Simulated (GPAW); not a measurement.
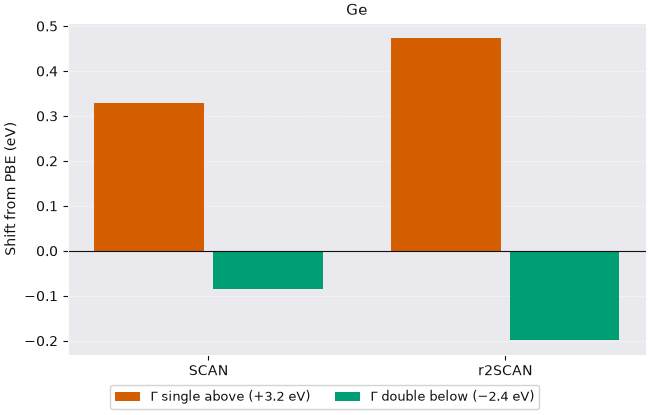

Levels near the Fermi level of Ge, space group I4_1/amd, 2 atoms in the primitive cell (a = 5.149 Å, c = 2.795 Å (tetragonal axes)), a metal, by three methods on one cell, as shifts from PBE. Each level is counted from the Fermi level of its run and named by k point, degeneracy (spin aside) and side; the legend gives its PBE energy.

Which method departs most from PBE, and how?

Answer. r2SCAN: it moves Γ single above by +0.47 eV and Γ double below by −0.20 eV.

```
method  Γ single above (eV)  Γ double below (eV)
   PBE                 3.25                −2.36
  SCAN                 3.57                −2.45
r2SCAN                 3.72                −2.56
```

Settings. PBE: GPAW PAW data sets (gpaw-data 1.2.1), 9×9×9 k mesh, 500 eV cutoff, Fermi-Dirac smearing of 0.05 eV (GPAW). SCAN: GPAW PAW data sets (gpaw-data 1.2.1), 9×9×9 k mesh, 500 eV cutoff, Fermi-Dirac smearing of 0.05 eV (GPAW 26.7.0). r2SCAN: GPAW PAW data sets (gpaw-data 1.2.1), 9×9×9 k mesh, 500 eV cutoff, Fermi-Dirac smearing of 0.05 eV (GPAW). No run carries moments or holds spin-orbit coupling.

The k mesh is thin for a metal, so its Fermi level is uncertain. This isn't the form of Ge at room conditions, which is diamond. SCAN and r2SCAN: the PAW data sets were made with another functional. The Fermi levels are those of this mesh and smearing.

Wall time of the runs with 2 atoms in the input: PBE single point, 17 s on one thread of Arm Neoverse V1; r2SCAN single point, 75 s on one thread of Arm Neoverse V2; SCAN single point, 92 s on one thread of Arm Neoverse V1. This isn't a like-for-like benchmark. The hosts were shared, so the times are rough.
